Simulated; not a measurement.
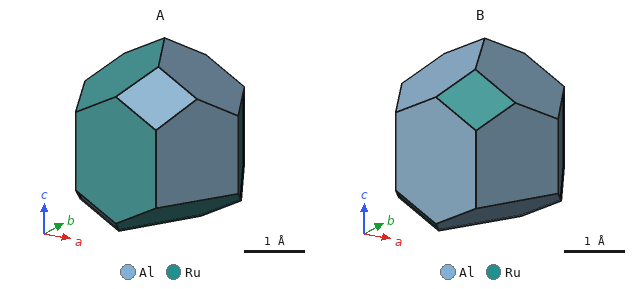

Computed Voronoi cells of the 2 sites of this structure, drawn to one scale and in one orientation; each face has the colour of the neighbour behind it.

Al2Ru, space group Fddd:1 (No. 70), a = 4.738 Å, b = 8.053 Å, c = 8.835 Å, α = 90.00°, β = 90.00°, γ = 90.00°

```
site  Wyckoff       x       y       z
  Al      16f  0.7500  0.5790  0.2500
  Ru       8b  0.7500  0.2500  0.2500
```

Source: coordinates from a relaxation with the program, DFT PBE, scalar-relativistic, plane waves, PAW.

Question: Which cell belongs to which site?

Answer: A is Al (14 faces above 1 % of the solid angle, 14.1 Å³, facing Al 54 %, Ru 46 %); B is Ru (14 faces above 1 % of the solid angle, 14.0 Å³, mostly facing Al).

A run of the PBE cell relaxation behind this (6 atoms in its input) took 22 s on 4 threads of Arm Neoverse V2, with a peak memory of 0.62 GiB. The host was shared with other jobs. The program was a development build.
